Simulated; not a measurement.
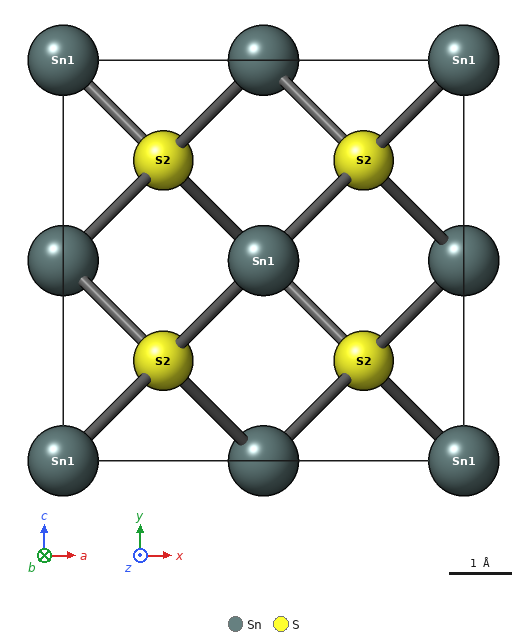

Energy scan for solid SnS (F-43m), in which the cell is strained equally along x and y, with the atoms kept at their fractional coordinates. x, y and z are the Cartesian axes of the input. The picture shows the reference cell. Style: ball-and-stick. Shown: the conventional cell (4 times the calculation's cell), along the b axis. Lengths and directions refer to the drawn axes.

Method: DFT PBE+D3(BJ), scalar-relativistic, plane waves, PAW. Set-up: plane-wave cutoff 420 eV; k-point mesh 10 × 10 × 10; occupations gaussian; smearing width 0.03 eV; no spin polarisation. Energies (free energies at the smearing named) are counted from the relaxed crystal.

```
Sn S
1.0
     0.00000    3.25357    3.25357
     3.25357    0.00000    3.25357
     3.25357    3.25357    0.00000
Sn S
1 1
Direct
  0.00000 0.00000 0.00000
  0.75000 0.75000 0.75000
```

Q: What energies does the calculation give (the strain: −0.0200, −0.0150, −0.0100, −0.0050, 0.0000, 0.0050, 0.0100, 0.0150, 0.0175, 0.0200)?

A:
```csv
strain,E − E(ref) (meV/atom)
−0.0200,7.6
−0.0150,4.5
−0.0100,2.1
−0.0050,0.5
0.0000,0.0
0.0050,0.5
0.0100,2.1
0.0150,4.8
0.0175,6.5
0.0200,8.5
```

The lowest computed point lies at the strain 0.00 (0.0 meV/atom). The curvature at zero strain, (1/V) d²E/dε², is about 200 GPa; it is C₁₁ + C₂₂ + 2C₁₂ with clamped ions. The distortion takes the space group from F-43m to I-4m2. At the strain −0.02 the cell of the drawing goes a 6.507 → 6.377 Å, c 6.507 → 6.377 Å. The band gap on the mesh, 0.20 eV in the reference, closes at −0.02.

The computed profile:

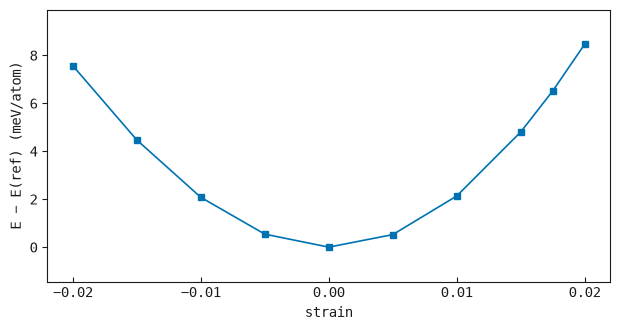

Time and hardware: 10 of the runs behind this (PBE+D3(BJ) single point; inputs of 2 atoms) needed 4.7 to 14 s of wall time each (median 9.9 s), on one thread of Intel Xeon Platinum 8175M (Skylake/Cascade Lake). Launch command: `dft run input.yaml --threads 1 --pin off --max-ram 2560MiB --backend cpu --events-out ev --progress --plain --runs-dir out`. The hosts were shared, and the program was a development build.
